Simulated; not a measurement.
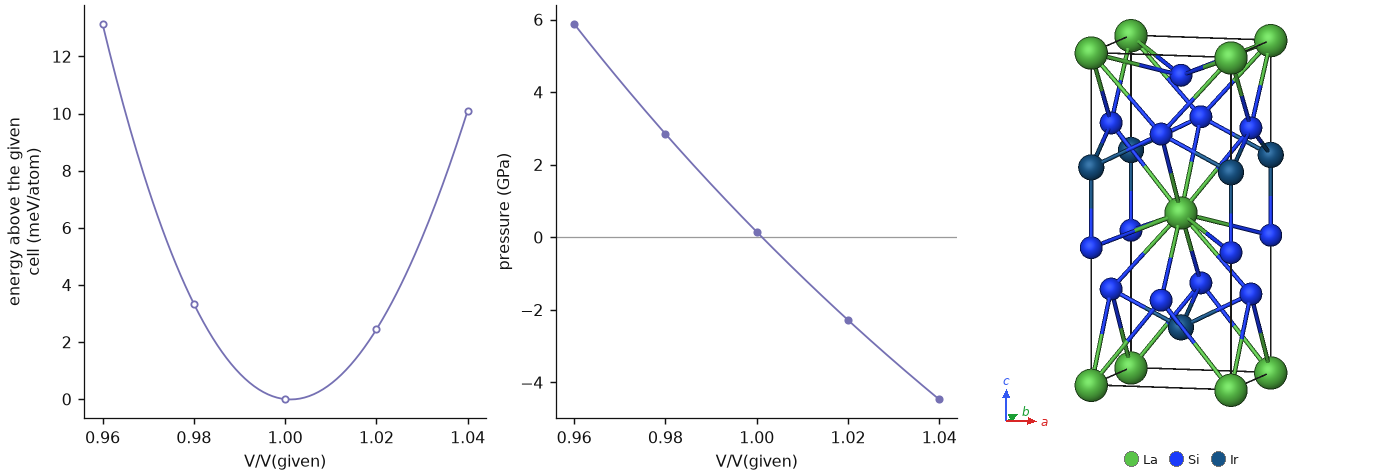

Figure. Energy above the given cell and pressure against V/V(given) for LaSi₃Ir, space group I4mm (No. 107). The conventional cell is drawn beside the plot.

V(given) is 18.13 Å³/atom.

The energy above the given cell is 13.14 meV/atom at V/V(given) 0.96 and 10.10 meV/atom at 1.04; the lowest computed point is at V/V(given) 1.00 (0.00 meV/atom). The pressure falls from 5.88 GPa at V/V(given) 0.96 to −4.47 GPa at 1.04, and changes sign near 1.00. The bulk modulus is 127 GPa. The bulk modulus pressure slope is 4.35. The gap on the k mesh is 0 eV.

Calculation: plane-wave density functional theory, PAW datasets, Gaussian smearing 0.05 eV: equation of state, the given zero-pressure cell scaled in volume with shape and atoms relaxed (as far as symmetry leaves them free). Level: r2SCAN, no spin polarisation. The state reached is without moments.

```json
{"setting": "exact exchange fraction", "value": "0"}
{"setting": "fraction rule", "value": "fixed"}
{"setting": "exchange screening", "value": "0 1/Å"}
{"setting": "wave cutoff", "value": "500 eV"}
{"setting": "k mesh", "value": "8×8×8"}
```

Cell as given: a = 5.793 Å, b = 5.793 Å, c = 5.793 Å, α = 136.60°, β = 136.60°, γ = 63.06°; 5 atoms.

Limits of the calculation: no spin-orbit coupling, which matters for these elements.

Time and hardware: 5 of the runs behind this (r2SCAN fixed-volume relaxation; inputs of 5 atoms) took 21 to 26 s of wall time each (median 23 s), on 8 threads of Arm Neoverse V1. Launch command: `dft run input.yaml --threads 8 --pin off --max-ram 12288MiB --backend cpu --events-out ev --progress --plain --runs-dir out`. The hosts were shared, and the program was a development build.
